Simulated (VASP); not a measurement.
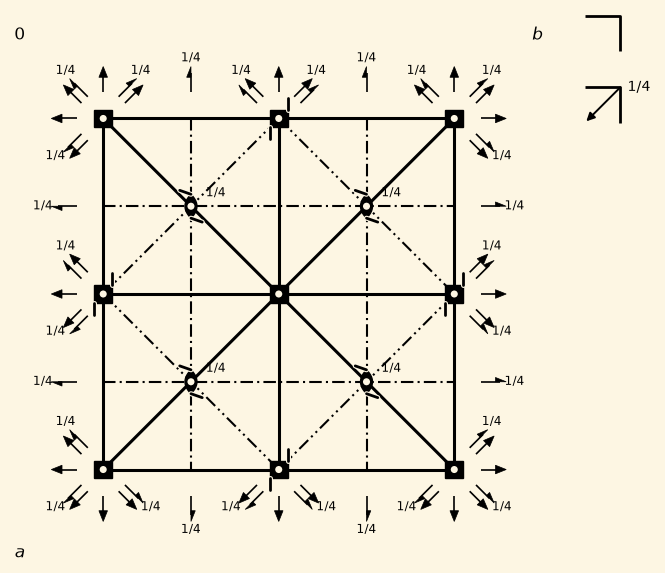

Symmetry elements of a space group, projected down c, computed from the operations of a computed or model structure of composition Hf2Cu.

Symbols follow the International Tables: origin at the upper left, the third axis towards the viewer; heavy, dashed, dotted, dash-dotted and dash-dot-dot lines are mirror, in-plane glide, out-of-plane glide, diagonal (n; with arrows d) and double (e) glide planes seen edge on; arrows at the rim are 2 (full head) and 2₁ (half head) axes in the plane; the corner sign is a plane parallel to the page; fractions are heights. Handed screw axes carry their printed symbol instead of tails.

Identify the space group.

Answer. No. 139, I4/mmm; body-centred tetragonal, point group 4/mmm, 32 general positions a cell.

List the elements shown.

Answer. 4₂ axes along c at (0, 1/2), (1/2, 0); 4 axes along c at (0, 0), (1/2, 1/2); 2₁ axes along c at (1/4, 1/4), (1/4, 3/4), (3/4, 1/4), (3/4, 3/4); inversion centres at (0, 0), (0, 1/2), (1/4, 1/4; c height 1/4), (1/4, 3/4; c height 1/4), (1/2, 0), (1/2, 1/2), (3/4, 1/4; c height 1/4), (3/4, 3/4; c height 1/4); mirror planes holding c and [1 1 0] or [−1 1 0]; e glide planes holding c and [1 1 0] or [−1 1 0]; mirror planes normal to a, at x = 0, 1/2; n glide planes normal to a, at x = 1/4, 3/4; mirror planes normal to b, at y = 0, 1/2; n glide planes normal to b, at y = 1/4, 3/4; a mirror plane normal to c at height 0; an n glide plane normal to c at height 1/4; 2 axes along [1 1 0] at heights 0, 1/4; 2 axes along [−1 1 0] at heights 0, 1/4; 2 axes along a at height 0; 2 axes along b at height 0; 2₁ axes along [1 1 0] at heights 0, 1/4; 2₁ axes along [−1 1 0] at heights 0, 1/4; 2₁ axes along a at height 1/4; 2₁ axes along b at height 1/4. Heights repeat every half period; positions are (a, b) fractions, modulo 1.

Cost: the PBE single point behind this (3 atoms in its input) took 11 min of wall time on one MPI rank of AMD EPYC 9R45 (Zen 5). The command was `mpirun -np 1 vasp_std > vasp.out`. The host was shared, so the time is rough.
